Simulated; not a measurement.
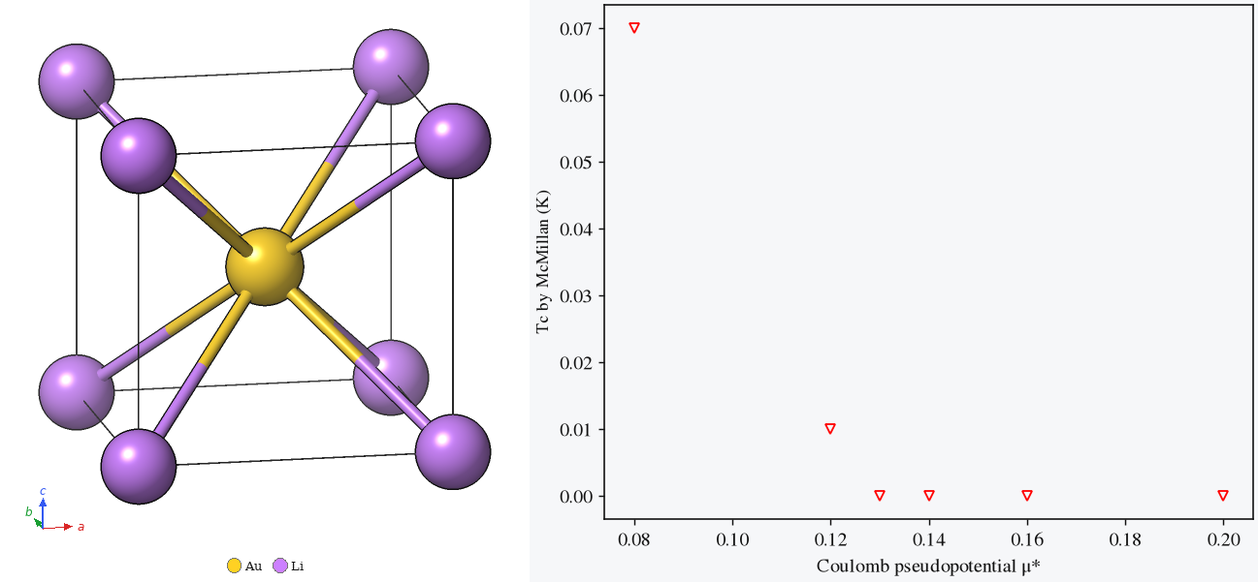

Plotted: Tc by McMillan against Coulomb pseudopotential μ* for LiAu, space group Pm-3m (No. 221). The cell is drawn beside the plot.

Cell as given: a = 3.057 Å, b = 3.057 Å, c = 3.057 Å, α = 90.00°, β = 90.00°, γ = 90.00°; 2 atoms.

Computed with an electronic-structure code: plane-wave density functional theory, PAW datasets, Methfessel-Paxton smearing 0.2 eV: electron-phonon coupling from a displaced supercell and closed forms of the transition temperature against the Coulomb pseudopotential; spin fluctuations left out. Level: PBEsol, no spin polarisation.

- PAW set: soft_2
- wave cutoff: 420 eV
- k mesh: 12×12×12
- supercell: (2, 2, 2)
- fine mesh: 24×24×24

The Tc by Allen–Dynes equals the Tc by McMillan.

The point at Coulomb pseudopotential μ* 0.10 is left out of the plot. What does the calculation give there?

| Coulomb pseudopotential μ* | Tc by McMillan (K) |
| --- | --- |
| 0.10 | 0.02 |

Limits of the calculation: no spin-orbit coupling, which matters for these elements; not converged in the fine mesh; small supercell, couplings not converged in it.

Time and hardware: the PBEsol phonon run behind this needed 91 s of wall time on 8 threads of Intel Xeon at 2.5 GHz (Skylake/Cascade Lake), with a peak memory of 2.1 GiB. Command: `dft run input.yaml --threads 8 --pin off --max-ram 15360MiB --backend cpu --events-out ev --progress --plain --runs-dir out`. The host was shared with other jobs. The program was a development build.
